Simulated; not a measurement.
Structure data:

```cif
data_structure
_symmetry_space_group_name_H-M 'P 1'
_symmetry_Int_Tables_number 1
_cell_length_a 3.1873
_cell_length_b 5.6741
_cell_length_c 4.2220
_cell_angle_alpha 90.000
_cell_angle_beta 90.000
_cell_angle_gamma 90.000
_cell_volume 76.35
loop_
_atom_site_label
_atom_site_type_symbol
_atom_site_fract_x
_atom_site_fract_y
_atom_site_fract_z
_atom_site_occupancy
Sn1 Sn 0.00000 0.23191 0.51314 1
Sn2 Sn 0.50000 0.76809 0.01314 1
O1 O 0.00000 0.89125 0.73686 1
O2 O 0.50000 0.10875 0.23686 1
```

### Work out the structure from the coordinates.

Composition: SnO. Space group: Pmn2_1 (No. 31). Lattice: primitive orthorhombic. Content of the cell: 2 Sn, 2 O (Z = 2). About every Sn there are three O in a trigonal pyramidal arrangement at 2.09 to 2.15 Å. The neighbours of O are three Sn at 2.09 to 2.15 Å. The contacts within bonding distance build SnO layers parallel to (010).

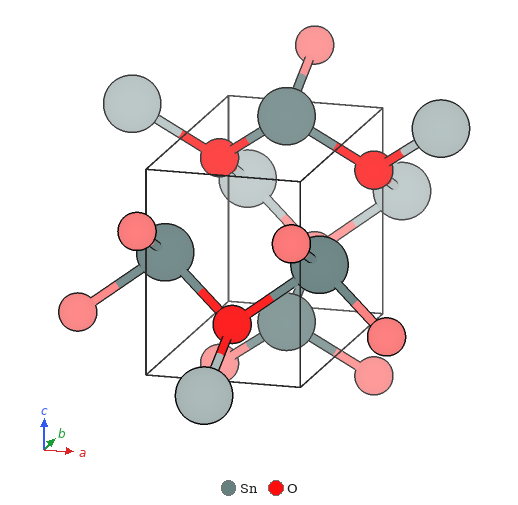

Ball-and-stick representation of a periodic structure, projected slightly off an axis. The edges of the conventional unit cell are marked. Bonded neighbours in the next cells are drawn too, in fainter colours. Colours: tin teal, oxygen red.

The cell started as a structure listed in the Materials Project. The cell was then strained or its atoms displaced on purpose. The program was used for an electronic-structure calculation on it.

Timing: the r2SCAN single point behind this (4 atoms in its input) took 48 s (wall time) on one thread of Intel Xeon at 2.5 GHz (Skylake/Cascade Lake), with a peak memory of 0.55 GiB. Command: `dft run input.yaml --threads 1 --pin off --max-ram 2560MiB --backend cpu --events-out ev --progress --plain --runs-dir out`. The host was shared with other jobs. The program was a development build.
